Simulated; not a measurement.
System: a slab cut from GaSb (slab content Ga₉Sb₉), space group F-43m (No. 216).

The given structure:
```
CELL_PARAMETERS angstrom
0.00000 3.05560 3.05560
3.05560 0.00000 3.05560
3.05560 3.05560 0.00000
ATOMIC_POSITIONS crystal
Ga 0.00000 0.00000 0.00000
Sb 0.75000 0.75000 0.75000
```

One of the inputs:
```
crystal:
  lattice:
    - [4.3212908972, 0.0, 0.0]
    - [0.0, 10.5849577283, 0.0]
    - [0.0, 0.0, 24.979593851]
  atoms:
    - { symbol: Ga, position: [0.5, 0.6666666667, 0.3002450738] }
    - { symbol: Sb, position: [0.5, 0.4166666667, 0.3002450738] }
    - { symbol: Ga, position: [0.0, 0.3333333333, 0.3501838054] }
    - { symbol: Sb, position: [0.0, 0.0833333333, 0.3501838054] }
    - { symbol: Ga, position: [0.5, 0.0, 0.4001225369] }
    - { symbol: Sb, position: [0.5, 0.75, 0.4001225369] }
    - { symbol: Ga, position: [0.0, 0.6666666667, 0.4500612685] }
    - { symbol: Sb, position: [0.0, 0.4166666667, 0.4500612685] }
    - { symbol: Ga, position: [0.5, 0.3333333333, 0.5] }
    - { symbol: Sb, position: [0.5, 0.0833333333, 0.5] }
    - { symbol: Ga, position: [0.0, 0.0, 0.5499387315] }
    - { symbol: Sb, position: [0.0, 0.75, 0.5499387315] }
    - { symbol: Ga, position: [0.5, 0.6666666667, 0.5998774631] }
    - { symbol: Sb, position: [0.5, 0.4166666667, 0.5998774631] }
    - { symbol: Ga, position: [0.0, 0.3333333333, 0.6498161946] }
    - { symbol: Sb, position: [0.0, 0.0833333333, 0.6498161946] }
    - { symbol: Ga, position: [0.5, 0.0, 0.6997549262] }
    - { symbol: Sb, position: [0.5, 0.75, 0.6997549262] }
basis:
  ecutwfc: 420
kpoints:
  mp_grid: { grid: [8, 4, 1] }
hamiltonian:
  xc: pbesol
scf:
  occupations: { method: gaussian, width: 0.1 }
output:
  forces: true
  eigenvalues: true
  write_density: true
  write_potential: true
  elf: true
  volumetric_format: npy
relax:
  adjacent_minimum: "off"
  f_tol: 0.02
  max_steps: 60
efield:
  axis: 3
  dipole_correction: true
  ramp_width: 0.04
```

Run as:
```bash
dft run input.yaml --threads 2 --pin off --max-ram 5120MiB --backend cpu --events-out ev --progress --plain --runs-dir out
```

Calculation: spacing and rumpling of the atomic planes of a slab cut from the relaxed bulk cell along the Miller plane (conventional indices), bottom to top, after all atoms relax, plane waves with PAW datasets, Γ-centred k mesh. Level: PBEsol, no spin polarisation.

```tsv
setting	value
space group in which the indices count	216
Miller index h	2
Miller index k	1
Miller index l	1
top plane	GaSb
bottom plane	GaSb
planes	9
surface cell	(1, 1)
slab thickness as cut	9.98 Å
vacuum	15 Å
surface area	45.74 Å²
surface a	4.321 Å
surface b	10.59 Å
surface angle	90 °
slab atoms	18
wave cutoff	420 eV
k mesh	8×4×1
occupations	Gaussian
smearing width	0.1 eV
boundary	dipole corrected
```

Describe the result: the spacing change of each pair of planes. The cases: 1–2; 2–3; 3–4; 4–5; 5–6; 6–7; 7–8; 8–9.

The least value, −0.544 Å, is that of 1–2, and the largest, 0.274 Å, that of 2–3.

| pair of planes | spacing change (Å) | spacing to next (Å) |
| --- | --- | --- |
| 1–2 | −0.544 | 0.703 |
| 2–3 | 0.274 | 1.522 |
| 3–4 | −0.027 | 1.220 |
| 4–5 | −0.061 | 1.187 |
| 5–6 | 0.081 | 1.328 |
| 6–7 | 0.095 | 1.343 |
| 7–8 | −0.443 | 0.804 |
| 8–9 | 0.268 | 1.516 |

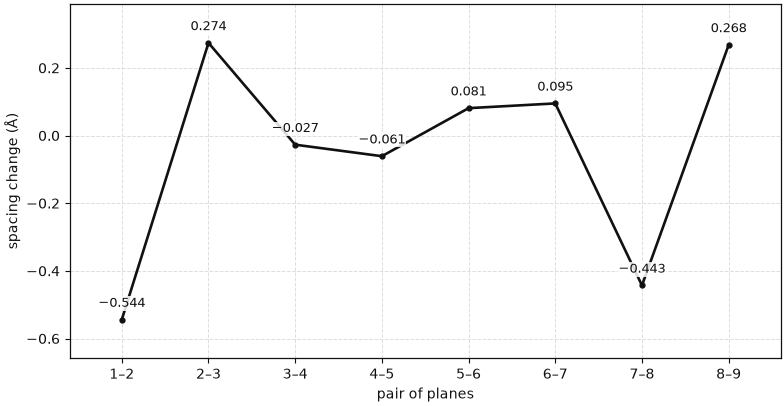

Keep in mind: the gap is small or closes, and spin-orbit coupling could change it; coarse k mesh; k mesh lowers the symmetry; xc potential rough in thin density.

Wall time of the runs, where recorded: PBEsol single point (2 runs, 2 to 18 atoms), 5.2 to 65 s each; PBEsol relaxation (18 atoms), 13 min. They ran on 2 threads of AMD EPYC 9R45 (Zen 5). The times give a sense of scale, and aren't a controlled comparison. The hosts were shared, and the program was a development build.
